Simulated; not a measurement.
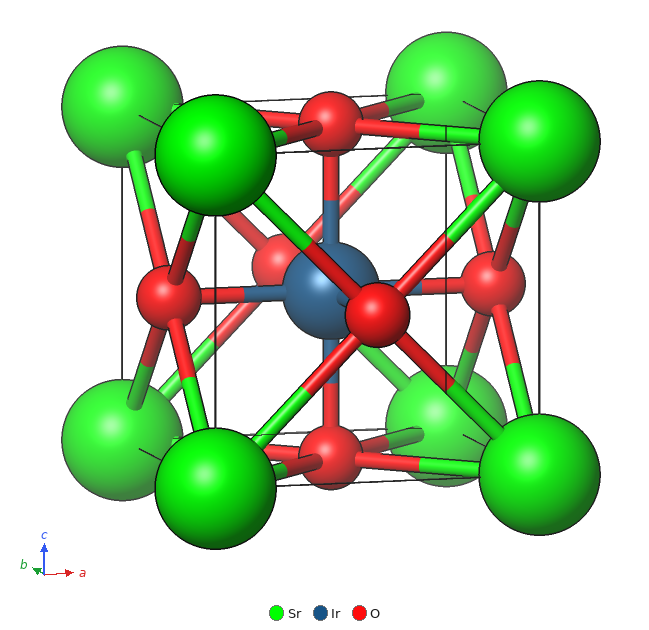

We look at a ball-and-stick model of the crystal slightly off an axis. The conventional unit cell is drawn as a box.

Cell parameters: a = 3.998 Å, b = 3.998 Å, c = 3.998 Å, α = 90.00°, β = 90.00°, γ = 90.00°.

**Which compound is drawn?**

SrIrO3. The cell holds 1 Sr, 1 Ir, 3 O, counting shared atoms by their share.

**Give the space group.**

Pm-3m (No. 221), with Sr on 1a, Ir on 1b and O on 3c.

**What is the name of this structure type?**

Cubic perovskite.

**Describe the connectivity.**

The bonds build a three-dimensional framework.

The structure was taken from a structure listed in the Materials Project. Earlier steps of the study may have refined or changed the cell and positions. It was set up as input for a calculation with the program.

The PBE single point behind this (5 atoms in its input) lasted 1.5 s of wall time on one thread (processor not recorded). The program was a development build.
